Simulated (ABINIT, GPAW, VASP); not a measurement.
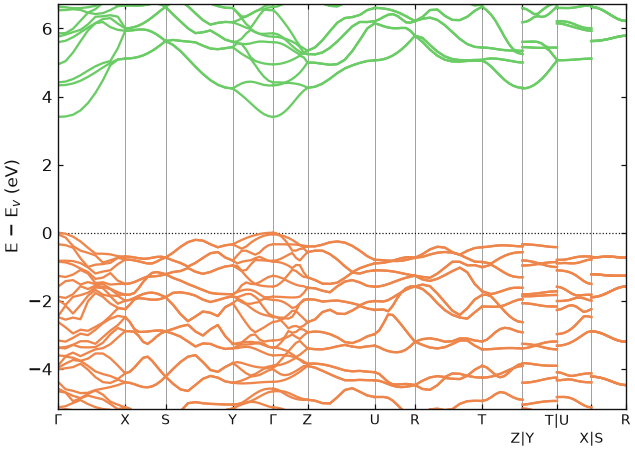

Band structure. Energies are counted from the top of the valence band.

Which system does the plot belong to?
A. La$_{2}$O$_{3}$, space group P-3m1 (No. 164), 5 atoms in the cell (a = 3.937 Å, c = 6.178 Å (hexagonal axes)); PBE
B. zincblende CuI, space group F-43m (No. 216), 2 atoms in the primitive cell (cubic a = 6.063 Å); LDA
C. CsCl-type PbTe, space group Pm-3m, 2 atoms in the cell (cubic a = 4.002 Å); rPW86PBE
D. HfO$_{2}$, space group Pnma (No. 62), 12 atoms in the cell (a = 5.56 Å, b = 3.33 Å, c = 6.50 Å, α = 90.00°, β = 90.00°, γ = 90.00°); PBE

D. The bands leave a gap. The gap along this path is 3.40 eV and direct: both edges lie at Γ. The top valence level at Γ is a single band, not degenerate (spin aside). The next level lies only 0.05 eV lower. The top valence band spans 0.8 eV and the lowest conduction band 2.4 eV. A primitive orthorhombic lattice: the path Γ–X–S–Y–Γ–Z–U–R–T–Z|Y–T|U–X|S–R runs through the special points of its Brillouin zone.

VASP 6.6.1; PBE, VASP PAW PBE potentials, release 64 (Hf_pv, O), no spin polarisation, no spin-orbit coupling, 4×6×3 k mesh, 520 eV cutoff.

Spin-orbit coupling is left out, which matters for Hf. LDA, GGA and most meta-GGA functionals understate gaps. The usual form of HfO2 is monoclinic. In reduced coordinates of the cell that was run, X is (0, −0.5, 0), S is (−0.5, −0.5, 0), Y is (−0.5, 0, 0), Z is (0, 0, −0.5), U is (0, −0.5, −0.5), R is (−0.5, −0.5, −0.5) and T is (−0.5, 0, −0.5).

Wall time: LDA band structure in GPAW (2 atoms), 43 s on one thread. Time covers all that its run computed. The hosts were shared, so the times are rough.
